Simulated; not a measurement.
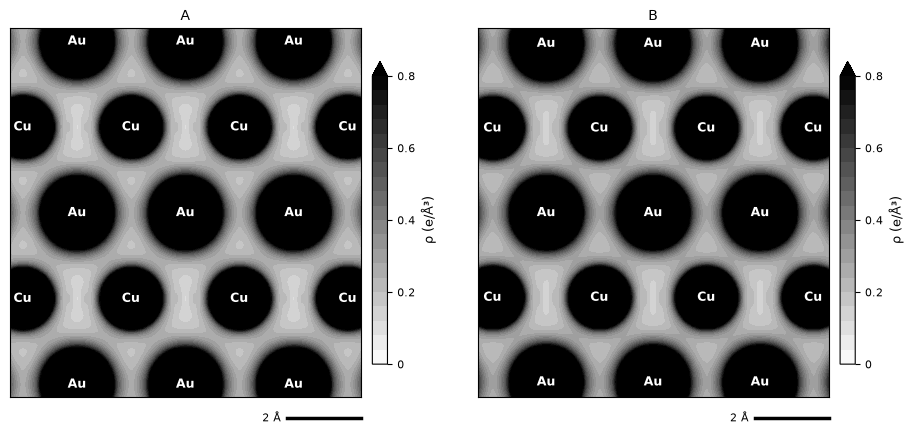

CuAu. The valence pseudo-density of two cells that differ in size, on the (11̄0) plane of each (indices in the axes of the calculation cell), at one length scale and on one colour scale; one has 15.4 and the other 16.0 Å³ an atom.

All numbers below come from an electronic-structure code, Kohn-Sham DFT of a periodic cell, LDA, built-in PAW.

In a PAW calculation such maps are meaningful between the atoms, not at the nuclei.

The larger cell:

```cif
data_structure
_symmetry_space_group_name_H-M 'P 1'
_symmetry_Int_Tables_number 1
_cell_length_a 2.9241
_cell_length_b 4.6309
_cell_length_c 2.9241
_cell_angle_alpha 108.404
_cell_angle_beta 60.000
_cell_angle_gamma 108.404
_cell_volume 31.93
loop_
_atom_site_label
_atom_site_type_symbol
_atom_site_fract_x
_atom_site_fract_y
_atom_site_fract_z
_atom_site_occupancy
Au1 Au 0.00000 0.00000 0.00000 1
Cu1 Cu 0.50000 0.50000 0.50000 1
```

The smaller cell: a = 2.886 Å, b = 4.571 Å, c = 2.886 Å, α = 108.40°, β = 60.00°, γ = 108.40°.

Question: Which is the denser cell? Describe the effect of the change.

Answer: Panel B is the smaller cell, by 4 % in volume. From the larger cell to the smaller, the shortest Cu–Cu contact goes from 2.92 to 2.89 Å, and the density at its midpoint from 0.11 to 0.13 e/Å³; Au–Au goes from 2.92 to 2.89 Å, and the density at its midpoint from 0.26 to 0.28 e/Å³; Cu–Au goes from 2.74 to 2.70 Å, and the density at its midpoint from 0.28 to 0.3 e/Å³; the pressure goes from −17 to −13 GPa.

Of two timed runs behind this (LDA single point; inputs of 2 atoms), the shorter needed 6.5 s of wall time and the longer 7.2 s, on one thread of Intel Xeon at 2.3 GHz. Launch command: `dft run input.yaml --threads 1 --pin off --max-ram 3584MiB --backend cpu --events-out ev --progress --plain --runs-dir out`. The hosts were shared with other jobs. The program was a development build.
